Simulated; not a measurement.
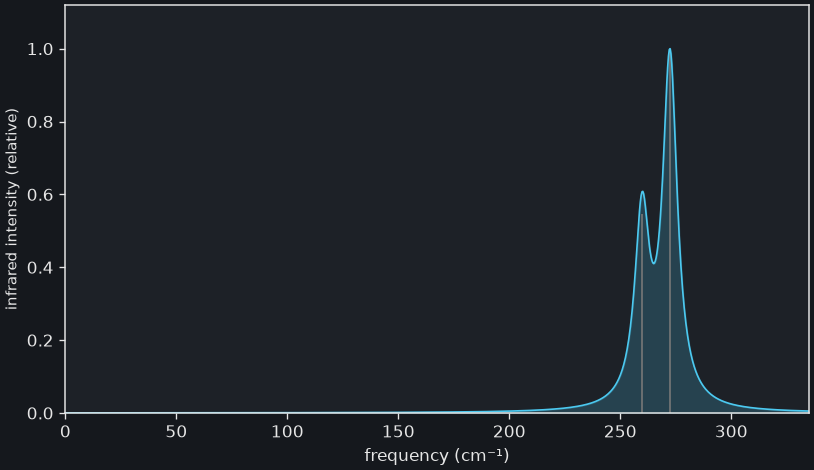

The plot gives the computed infrared spectrum of the zone-centre phonons. Lines are broadened by Lorentzians of 8 cm⁻¹ full width; the spectrum is scaled to its strongest line. These are zero-field (TO) frequencies; inactive modes don't show.

How it was computed, with an electronic-structure code: perturbation theory at the zone centre of a relaxed insulator, optical modes (intensities summed over a level), dielectric tensors and Born charges, a negative frequency is imaginary, spin-unpolarised plane waves. Level: PBEsol.

For which of these solids was it computed?
A. CsBrF₆, R-3 (No. 148), 18.6 Å³/atom
B. MgSe, P6_3mc (No. 186), 26.2 Å³/atom
C. Ga₂AsP, R3m (No. 160), 21.3 Å³/atom

B, MgSe: strongest line at 272.4, highest clear line at 272.4 cm⁻¹. The others give: CsBrF₆, strongest line at 497.9, highest clear line at 497.9 cm⁻¹; Ga₂AsP, strongest line at 339.5, highest clear line at 350.9 cm⁻¹.

For Ga₂AsP, limits of the calculation: response not fully shown to be converged on the k mesh.

For MgSe, limits of the calculation: response not fully shown to be converged on the k mesh.

Run times: 3 timed runs behind this (PBEsol phonon) needed 84 s to 3.8 min of wall time each, on 2 to 4 threads of various Arm Neoverse and Intel Xeon processors. The hosts were shared, so the times are rough. The program was a development build.
